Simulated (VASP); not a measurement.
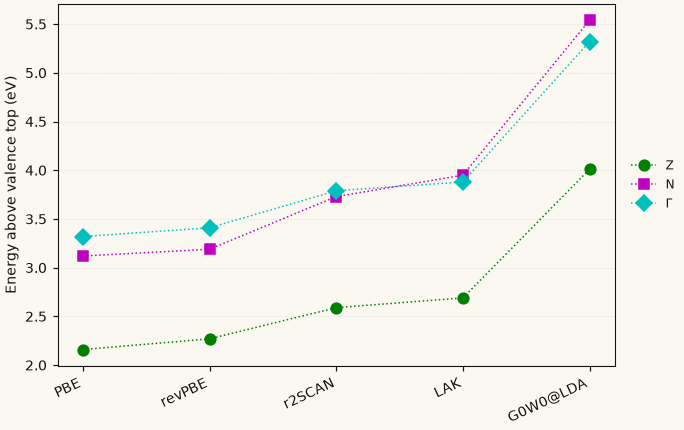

Lowest conduction level at each named k point, counted from the valence-band top at Z, by several methods on one cell of BaO2, space group I4/mmm (No. 139), 3 atoms in the primitive cell; a = 3.802 Å, c = 6.779 Å (tetragonal axes). All runs are without spin-orbit coupling and carry no moments. In reduced coordinates of the cell that was run, Z is (0.5, 0.5, −0.5) and N is (0, 0.5, 0). The cell is at 5 GPa in PBE.

### How do the methods rank at Z?

From low to high: PBE 2.16, revPBE 2.27, r2SCAN 2.59, LAK 2.69, G0W0@LDA 4.01 eV.

### Do the methods agree on which of these conduction levels is lowest?

Yes: all put it at Z.

```
  method  program  Z (eV)  N (eV)  Γ (eV)
     PBE     VASP    2.16    3.12    3.32
  revPBE     VASP    2.27    3.19    3.41
  r2SCAN     VASP    2.59    3.73    3.79
     LAK     VASP    2.69    3.95    3.88
G0W0@LDA     VASP    4.01    5.54    5.32
```

Settings. PBE: VASP PAW PBE potentials, release 64 (Ba_sv, O), 10×10×10 k mesh, 520 eV cutoff, Fermi-Dirac smearing of 0.05 eV (VASP 6.6.1). revPBE: VASP PAW PBE potentials, release 64 (Ba_sv, O), 10×10×10 k mesh, 520 eV cutoff, Fermi-Dirac smearing of 0.05 eV (VASP 6.6.1). r2SCAN: VASP PAW PBE potentials, release 64 (Ba_sv, O), 10×10×10 k mesh, 520 eV cutoff, Fermi-Dirac smearing of 0.05 eV (VASP 6.6.1). LAK: VASP PAW PBE potentials, release 64 (Ba_sv, O), 10×10×10 k mesh, 520 eV cutoff, Fermi-Dirac smearing of 0.05 eV (VASP). G0W0@LDA: LDA, VASP PAW LDA potentials, release 64 (Ba_sv_GW, O_GW), 6×6×6 k mesh, 500 eV cutoff, Gaussian smearing of 0.01 eV (VASP 6.6.1), G0W0 with GW iterations 1, cutoff of the response function 200 eV, frequency points 50 and empty bands 314.

These are five of the 17 methods that were run on this cell. Spin-orbit coupling is left out, which matters for Ba. LDA, GGA and most meta-GGA functionals understate gaps. revPBE, r2SCAN and LAK: the PAW data sets were made with another functional. G0W0@LDA: bands, screening cutoff and mesh are small and nothing is extrapolated, so the quasiparticle values aren't converged. The GW values are at finite bands, cutoffs and mesh, short of the basis limit.

Run times: 5 timed runs behind this (inputs of 3 atoms) took 2.3 to 29 min of wall time each (median 3.1 min), on 1 to 4 MPI ranks of various AMD EPYC and Intel Xeon processors. Of these: PBE single point, 2.3 min on one MPI rank; revPBE band structure, 2.8 min on one MPI rank; LAK band structure, 3.1 min on one MPI rank; r2SCAN band structure, 7.6 min on one MPI rank. Launch command of the longest: `mpirun -np 4 vasp_std > vasp.out`. Each time covers all that its run computed. The hosts were shared with other jobs.
